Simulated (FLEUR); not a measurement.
## Energy of P along an even scaling of the cell

System: P (2 atoms in the cell).
Method: Kohn-Sham DFT of a periodic cell, PBE, all-electron, no spin polarisation (FLEUR MaX-R8.1 (later development tree)).

The 7 runs differ only in the geometry, by an even scaling of the cell at fixed fractional positions. The structure derives from a Materials Project entry.

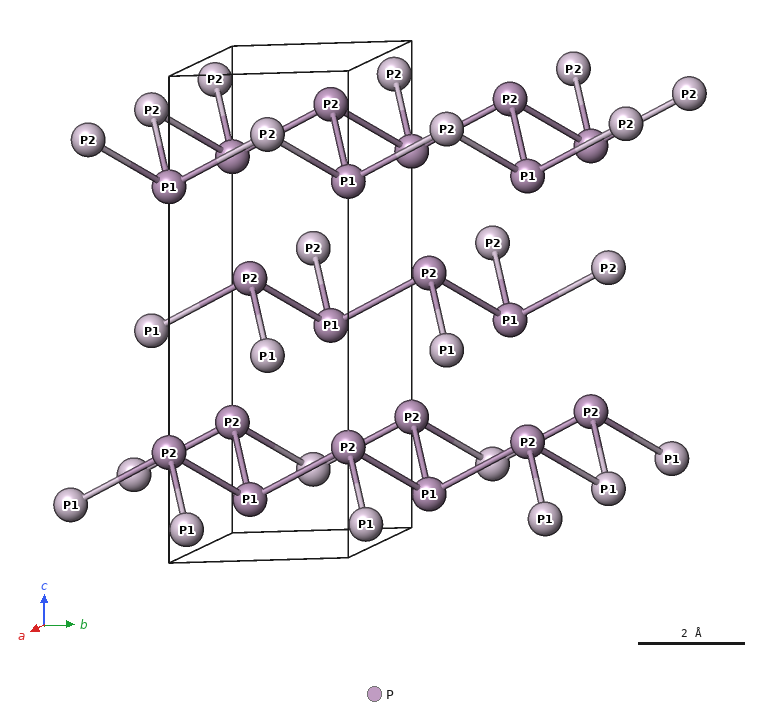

Figure 1. The structure of run 4 (ball-and-stick view of the cell 3 times as large as that of the calculation, set on its symmetry axes, repeated 1 × 2 × 1, seen slightly off an axis; neighbours outside the cell are drawn fainter; atoms are numbered from 1 in the order of the input).

## Input of run 4
```
<?xml version="1.0" encoding="UTF-8" standalone="no"?>
<fleurInput fleurInputVersion="0.39">
   <comment>
      P                                                                                                   
   </comment>
   <calculationSetup>
      <cutoffs Kmax="4.26" Gmax="13.2" GmaxXC="13.2" numbands="0"/>
      <scfLoop itmax="60" minDistance="0.00001" maxIterBroyd="15" imix="Anderson" alpha="0.05" precondParam="0.0" spinf="2.0" sdNocoIR="T"/>
      <coreElectrons ctail="T" frcor="F" kcrel="0" coretail_lmax="0"/>
      <xcFunctional name="pbe" relativisticCorrections="F"/>
      <magnetism jspins="1"/>
      <soc l_soc="F" theta="0.0" phi="0.0" spav="F"/>
      <expertModes spex="0" secvar="F"/>
      <geometryOptimization l_f="T" forcealpha="1.0" forcemix="BFGS" epsdisp="0.0005" epsforce="0.0002"/>
      <ldaU l_linMix="F" mixParam="0.05" spinf="1.0"/>
   </calculationSetup>
   <cell>
      <bzIntegration valenceElectrons="22.0" mode="hist" fermiSmearingEnergy="0.00183747">
         <kPointListSelection listName="default-1"/>
         <!-- k-points included here -->
         <xi:include xmlns:xi="http://www.w3.org/2001/XInclude" href="kpts.xml"> </xi:include>
      </bzIntegration>
      <!-- symmetry operations included here -->
      <xi:include xmlns:xi="http://www.w3.org/2001/XInclude" href="sym.xml"> </xi:include>
      <bulkLattice scale="1.0">
         <bravaisMatrix>
            <row-1>    3.2611479527465850     1.8828246484504163     5.9142380805038144</row-1>
            <row-2>   -3.2611479527465850     1.8828246484504163     5.9142380805038144</row-2>
            <row-3>    0.0000000000000000    -3.7656492967118598     5.9142380805038144</row-3>
         </bravaisMatrix>
      </bulkLattice>
   </cell>
   <atomSpecies>
      <species name="Phosphorous (P)" element="P" atomicNumber="15">
         <mtSphere radius="1.95" gridPoints="665" logIncrement="0.017"/>
         <atomicCutoffs lmax="8" lnonsphr="6"/>
         <electronConfig flipSpins="F">
            <coreConfig>(1s1/2) (2s1/2)</coreConfig>
            <valenceConfig>(2p1/2) (2p3/2) (3s1/2) (3p1/2) (3p3/2)</valenceConfig>
            <stateOccupation state="(3p1/2)" spinUp="0.500000" spinDown="0.500000"/>
            <stateOccupation state="(3p3/2)" spinUp="1.000000" spinDown="1.000000"/>
         </electronConfig>
         <energyParameters s="3" p="3" d="3" f="4"/>
         <lo type="SCLO" l="1" n="2" eDeriv="0"/>
         <lo type="SCLO" l="0" n="3" eDeriv="2"/>
         <lo type="SCLO" l="2" n="3" eDeriv="2"/>
         <lo type="SCLO" l="3" n="4" eDeriv="2"/>
      </species>
   </atomSpecies>
   <atomGroups>
      <atomGroup species="Phosphorous (P)">
         <relPos label="                   1">-.2270802500 -.2270802500 -.2270802500</relPos>
         <relPos label="                   2">.2270802500 .2270802500 .2270802500</relPos>
         <force calculate="T" relaxXYZ="TTT"/>
      </atomGroup>
   </atomGroups>
   <output dos="F" band="F" slice="F">
      <checks vchk="F" cdinf="F"/>
      <bandDOS minEnergy="-.5*Htr" maxEnergy="0.5*Htr" sigma="0.015" storeEVData="T"/>
      <vacuumDOS vacdos="F" integ="F" star="F" nstars="0" locx1="0.0" locy1="0.0" locx2="0.0" locy2="0.0" nstm="0" tworkf="0.0"/>
      <unfoldingBand unfoldBand="F" supercellX="1" supercellY="1" supercellZ="1"/>
      <plotting iplot="0" polar="F">
         <plot TwoD="T" vec1="  1.0  0.0  0.0" vec2="  0.0  1.0  0.0" vec3="  0.0  0.0  1.0" zero="  0.0  0.0  0.0" file="plot"/>
      </plotting>
      <chargeDensitySlicing numkpt="0" minEigenval="0.0" maxEigenval="0.0" nnne="0" pallst="F"/>
      <specialOutput eonly="F"/>
      <moessbauerParams electricFieldGradient="T" isomerShift="T" coreHyperfine="T" valenceHyperfine="T"/>
      <magneticCircularDichroism mcd="F" energyLo="-10.0" energyUp="0.0"/>
   </output>
  <!-- We include the file relax.xml here to enable relaxations (see documentation) -->
  <xi:include xmlns:xi="http://www.w3.org/2001/XInclude" href="relax.xml"> <xi:fallback/> </xi:include>
</fleurInput>
```

Command:
```bash
inpgen -f crystal.txt -profile fastHighL; fleur_MPI
```

Run 2 has the same physical settings and fractional positions; its lattice vectors (Å) are:
```
   1.702402    0.982882    3.087382
  -1.702402    0.982882    3.087382
   0.000000   -1.965764    3.087382
```

## Results, with one run withheld

| run | volume per atom (Å³) | free energy per atom, from the lowest run given (meV) |
| --- | --- | --- |
| 1 | 15.175 | 31.02 |
| 2 | 15.498 | ? |
| 3 | 15.821 | 7.42 |
| 4 | 16.144 | 1.91 |
| 5 | 16.467 | 0.00 |
| 6 | 16.789 | 1.46 |
| 7 | 17.112 | 6.09 |

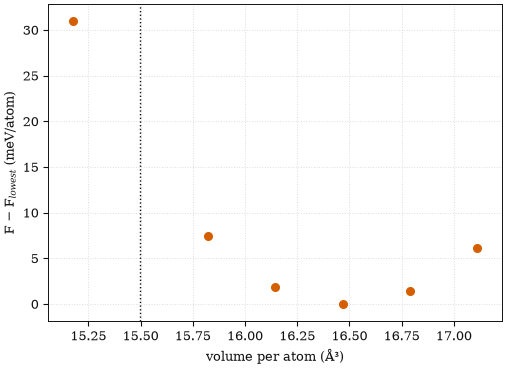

Figure 2. Free energy per atom of the runs given; the dotted line marks run 2.

Estimate the energy of run 2 from the others.

A cubic polynomial in V^(−2/3) (the Birch–Murnaghan form), fitted to the 6 runs given, misses them by at most 0.03 meV per atom. With x = V^(−2/3) − 0.15600 Å⁻², it reads F = 1.0306 + 1306.2 x + 4.0981e+05 x² − 7.8488e+05 x³ (meV per atom). At run 2 it gives 17.04 meV per atom, and the run itself gives 16.98. The fit has its minimum at 16.481 Å³ per atom, where V d²F/dV² gives 85.2 GPa. Cell shape and fractional positions are held, so this is the stiffness under even scaling; the relaxed bulk modulus wasn't computed.

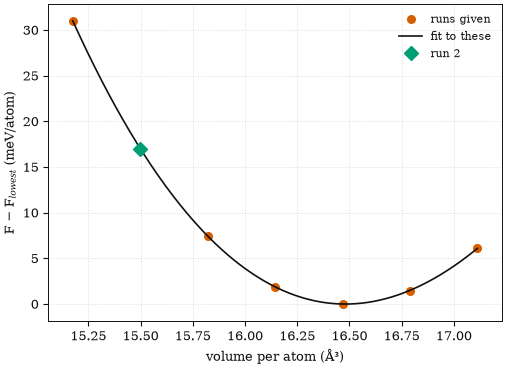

Figure 3. The fit and the withheld run.

## Output (run 2)
```
Welcome to FLEUR        (www.flapw.de)
      MaX-Release 8.1          (www.max-centre.eu)

 ========== k-point set info ==========
 Selected k-point list: default-1
 k-point list type: mesh
 9 x 9 x 9
 Number of k points: 85

 ------------Calculation Setup---------------------------
 Number of MPI-tasks      :            1
 Number of PE/node        :            1
 Number of OMP-threads    :            1
 Most efficient MPI parallelization for:
           1           5          17          85
 Additional eigenvalue parallelization possible
 Number of basis functions:          340
 Approximate size of matrices (H+S) per k-point:         0.002 GB
 --------------------------------------------------------

 Iteration:     1   Distance:       7.18201500 me/bohr^3

 Iteration:     2   Distance:       6.77818041 me/bohr^3

 Iteration:     3   Distance:       1.59231267 me/bohr^3

 Iteration:     4   Distance:       0.71071643 me/bohr^3

 Iteration:     5   Distance:       0.17314282 me/bohr^3

 Iteration:     6   Distance:       0.01663567 me/bohr^3

 Iteration:     7   Distance:       0.01544599 me/bohr^3

 Iteration:     8   Distance:       0.00124902 me/bohr^3

 Iteration:     9   Distance:       0.00107735 me/bohr^3

 Iteration:    10   Distance:       0.00019388 me/bohr^3

 Iteration:    11   Distance:       0.00003670 me/bohr^3

 Iteration:    12   Distance:       0.00004423 me/bohr^3

 Iteration:    13   Distance:       0.00000169 me/bohr^3

 ********************************************************************
 Run finished successfully
 Stop message:
   all done
 ********************************************************************
```

Wall times with 2 atoms in the input: PBE equation of state (6 runs), 25 to 30 s each; PBE single point, 43 s. They ran on one thread of Arm Neoverse V2. The times give a sense of scale, and aren't a controlled comparison. The hosts were shared with other jobs, which can slow a run.
